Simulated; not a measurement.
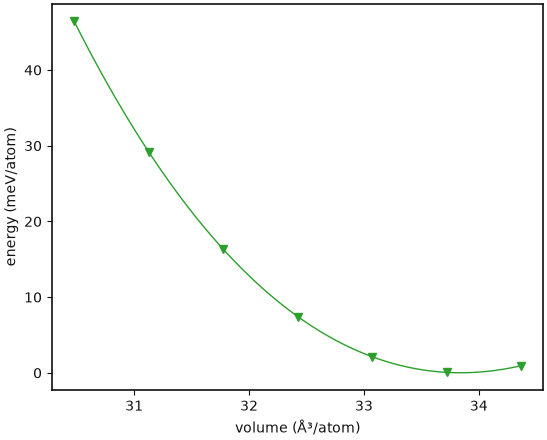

The figure shows the energy against volume for MgTe, space group P6_3mc (No. 186).

Structure:
```cif
data_structure
_symmetry_space_group_name_H-M 'P 1'
_symmetry_Int_Tables_number 1
_cell_length_a 4.5200
_cell_length_b 4.5200
_cell_length_c 7.3300
_cell_angle_alpha 90.000
_cell_angle_beta 90.000
_cell_angle_gamma 120.000
_cell_volume 129.69
loop_
_atom_site_label
_atom_site_type_symbol
_atom_site_fract_x
_atom_site_fract_y
_atom_site_fract_z
_atom_site_occupancy
Te1 Te 0.66667 0.33333 0.88500 1
Te2 Te 0.33333 0.66667 0.38500 1
Mg1 Mg 0.66667 0.33333 0.50000 1
Mg2 Mg 0.33333 0.66667 0.00000 1
```

Calculation: plane-wave DFT, no spin polarisation; energies at scaled volumes of the given cell, shape and fractions fixed, counted from the fit's minimum, third-order Birch-Murnaghan fit. Level: r2SCAN.

k mesh 7×7×4; occupations Fermi–Dirac; smearing width 0.05 eV; potentials built-in PAW; wave cutoff 500 eV; density cutoff 2000 eV.

This calculation gives: equilibrium volume 33.84 Å³/atom and bulk modulus 37.3 GPa.

Now the level changes from r2SCAN to LDA. The second calculation uses wave cutoff 420.0 eV. What happens?

The equilibrium volume falls from 33.84 to 32.33 Å³/atom (−4.5 %) and the bulk modulus rises from 37.3 to 38.6 GPa (+3.5 %).

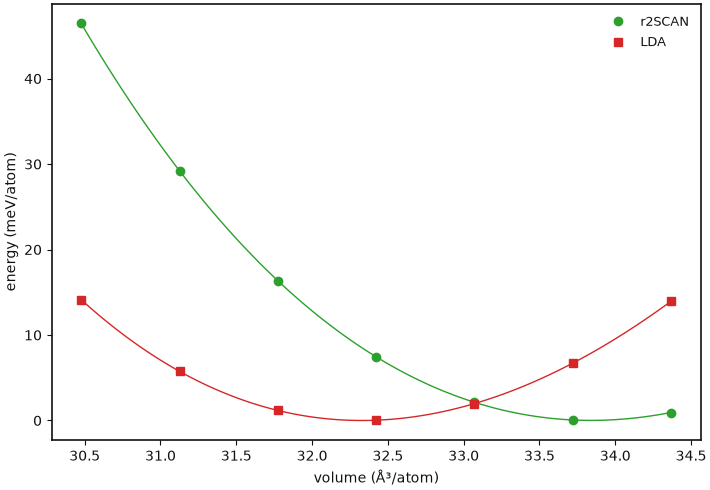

The two results together.

For both, limits of the calculation: the atomic fractions, and in a volume scan the shape, are frozen while scaling, which makes layered, chain and framework solids too stiff.

V0 and the bulk modulus come from third-order Birch–Murnaghan fits.

Wall times with 4 atoms in the input: LDA single point (7 runs), 6.2 to 10 s each; r2SCAN single point (7 runs), 14 to 21 s each; LDA equation of state, 53 s; r2SCAN equation of state, 1.9 min. They ran on one thread of Intel Xeon at 2.3 GHz. The times give a sense of scale, and aren't a controlled comparison. The hosts were shared, and the program was a development build.
